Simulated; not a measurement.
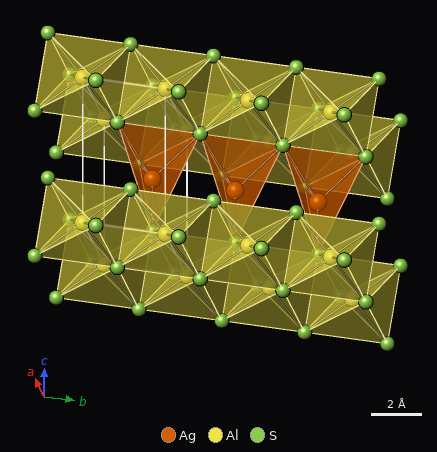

Solid AlAgS2 (set up in P3m1), before the relaxation. A polyhedral model of the cell of the calculation, repeated 1 × 3 × 1 with one cell outlined, seen from a free direction.

Theory: DFT, PAW plane waves, r2SCAN.

Input file:
```yaml
crystal:
  lattice:
    - [3.49050033, 0.0, 0.0]
    - [-1.74525016, 3.02286304, 0.0]
    - [0.0, 0.0, 6.82143492]
  atoms:
    - { symbol: Ag, position: [0.3333, 0.6667, 0.545] }
    - { symbol: Al, position: [0.0, 0.0, 0.0] }
    - { symbol: S, position: [0.3333, 0.6667, 0.186] }
    - { symbol: S, position: [0.6667, 0.3333, 0.814] }
  symmetry: { tolerance: 0.0003 }
kpoints:
  mp_grid: { grid: [6, 6, 3], shift: [0, 0, 0] }
magnetization:
  spin_polarized: false
scf:
  occupations: { method: methfessel_paxton, width: 0.0307 }
hamiltonian:
  pseudopotentials: { kind: paw }
  xc: r2scan
basis:
  ecutwfc: 500
output:
  forces: true
  stress: true
  eigenvalues: true
  write_density: true
  write_potential: true
  elf: true
  volumetric_format: npy
relax:
  max_steps: 40
  cell: {}
```

Run as
```bash
dft run input.yaml --threads 1 --pin off --max-ram 2560MiB --backend cpu --events-out ev --progress --plain --runs-dir out
```

Where does the relaxation end?

S4 moves most relative to the cell: 0.065 Å along −c. Largest moves by element: S 0.065 Å, Al 0.057 Å, Ag 0.014 Å. Cell: a = b 3.491 → 3.518 Å (+0.8 %), c 6.821 → 6.850 Å (+0.4 %). Volume +2.0 %. Some distances before and after: Al2–S4 2.381 → 2.464 Å, Ag1–S3 2.449 → 2.424 Å, Ag1–S4 2.725 → 2.708 Å. Among the angles between lasting bonds that change: Ag1–S4–Al2 169.9° → 173.1°, Al2–S4–Al2 94.3° → 91.1°, S4–Al2–S4 94.3° → 91.1°. The space group stays P3m1 (No. 156). After 4 accepted moves (5 points after the start) the energy has fallen by 19.5 meV per atom. Largest force component: 1.1 eV/Å at the start, 0.0049 eV/Å at the end. The pressure goes from 2.72 to 0.01 GPa. The SCF was repeated once at an unchanged geometry on a basis and grid sized afresh for the cell, which shifted the energy by 0.1 meV per atom at most. The run took 43 s on 1 thread of Arm Neoverse V2 (shared host), peak memory 0.46 GiB.

After the run, drawn alike:

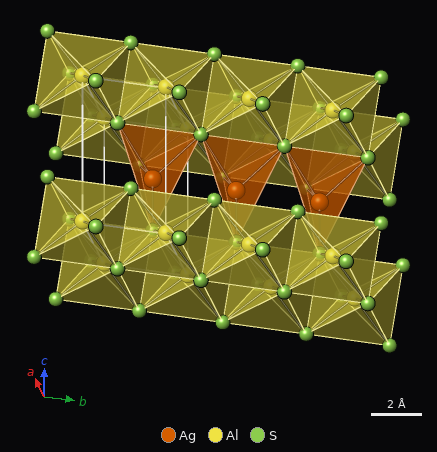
